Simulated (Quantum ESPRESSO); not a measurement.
# Hf: 7 runs along one coordinate

System: Hf (1 atom in the cell).
Method: Kohn-Sham DFT of a periodic cell, PBEsol, GBRV 1.5 PBEsol, no spin polarisation (Quantum ESPRESSO 7.5).

The 7 runs differ only in the geometry, by an even scaling of the cell at fixed fractional positions. The structure derives from an entry of the Crystallography Open Database.

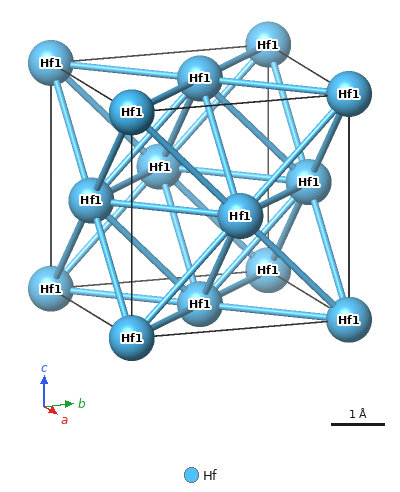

Figure 1. The structure of run 4 (ball-and-stick view of the cell 4 times as large as that of the calculation, set on its symmetry axes, seen slightly off an axis; atoms are numbered from 1 in the order of the input). An atom can appear more than once, as a periodic image.

### Input of run 4
```
&CONTROL
  calculation = 'scf'
  prefix = 'pwscf'
  outdir = './tmp'
  pseudo_dir = './pseudo'
  tstress = .true.
  disk_io = 'nowf'
/
&SYSTEM
  ibrav = 0
  nat = 1
  ntyp = 1
  ecutwfc = 45
  ecutrho = 360
  nbnd = 12
  occupations = 'smearing'
  smearing = 'fd'
  degauss = 0.00367493
/
&ELECTRONS
  conv_thr = 2d-10
  electron_maxstep = 120
  mixing_beta = 0.5
/
ATOMIC_SPECIES
Hf   178.4900 hf_pbesol_v1.uspp.F.UPF
CELL_PARAMETERS angstrom
   0.0000000000    2.2200000000    2.2200000000
   2.2200000000    0.0000000000    2.2200000000
   2.2200000000    2.2200000000    0.0000000000
ATOMIC_POSITIONS crystal
Hf     0.0000000000    0.0000000000    0.0000000000
K_POINTS automatic
10 10 10 0 0 0
```

Command:
```bash
OMP_NUM_THREADS=1 mpirun -n 2 pw.x -nk 2 -in pw.in > pw.out
```

Run 6 differs from it as follows:
```diff
-   0.0000000000    2.2200000000    2.2200000000
-   2.2200000000    0.0000000000    2.2200000000
-   2.2200000000    2.2200000000    0.0000000000
+   0.0000000000    2.2492138765    2.2492138765
+   2.2492138765    0.0000000000    2.2492138765
+   2.2492138765    2.2492138765    0.0000000000
```

### Results, with one run withheld

```csv
run,volume per atom (Å³),"free energy per atom, from the lowest run given (meV)",pressure (GPa)
1,20.569,18.86,5.80
2,21.007,5.92,3.09
3,21.444,0.00,0.63
4,21.882,0.50,−1.60
5,22.320,6.86,−3.61
6,22.757,?,?
7,23.195,34.84,−7.09
```

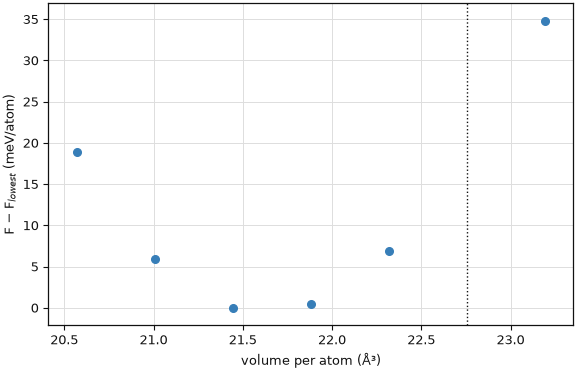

Figure 2. Free energy per atom of the runs given; the dotted line marks run 6.

Estimate the energy of run 6 from the others.

A cubic polynomial in V^(−2/3) (the Birch–Murnaghan form), fitted to the 6 runs given, misses them by at most 0.02 meV per atom. With x = V^(−2/3) − 0.12851 Å⁻², it reads F = −0.41746 − 657.2 x + 1.0184e+06 x² − 8.8049e+05 x³ (meV per atom). At run 6 it gives 18.43 meV per atom, and the run itself gives 18.42. The slope of the fit gives a pressure −dF/dV of −5.15 GPa there, and the run prints −5.43 GPa. The two needn't agree exactly: the fit is approximate, and the printed stress carries an error of its own. The fit has its minimum at 21.625 Å³ per atom, where V d²F/dV² gives 111 GPa: the bulk modulus at this level, since symmetry fixes the shape and the positions.

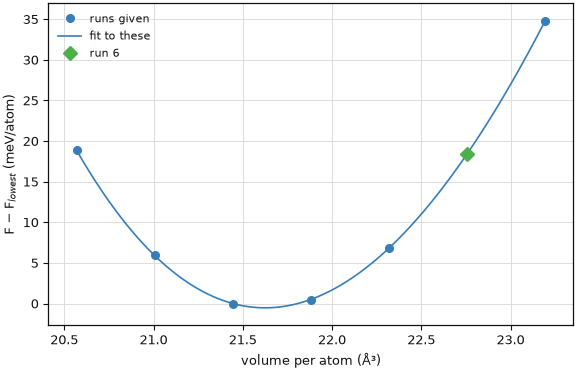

Figure 3. The fit and the withheld run.

### Some lines of the output (run 6)
```
[...]
     unit-cell volume          =     153.5744 (a.u.)^3
     number of k points=    47  Fermi-Dirac smearing, width (Ry)=  0.0037
     total energy              =    -158.37285061 Ry
     total energy              =    -158.49073070 Ry
     total energy              =    -158.52837141 Ry
     total energy              =    -158.52879289 Ry
     total energy              =    -158.52883578 Ry
     total energy              =    -158.52883733 Ry
     total energy              =    -158.52883751 Ry
     the Fermi energy is    14.1513 ev
!    total energy              =    -158.52883751 Ry
     The total energy is F=E-TS. E is the sum of the following terms:
     Computing stress (Cartesian axis) and pressure
          total   stress  (Ry/bohr**3)                   (kbar)     P=      -54.32
```

Notes on the run: negative rho. Spin–orbit coupling is left out, which matters for Hf.

Run times: 7 timed runs behind this (PBEsol single point) needed 3.9 to 4.2 s of wall time each (median 4 s), on 2 MPI ranks of Intel Xeon 6975P-C (Granite Rapids). The hosts were shared with other jobs.
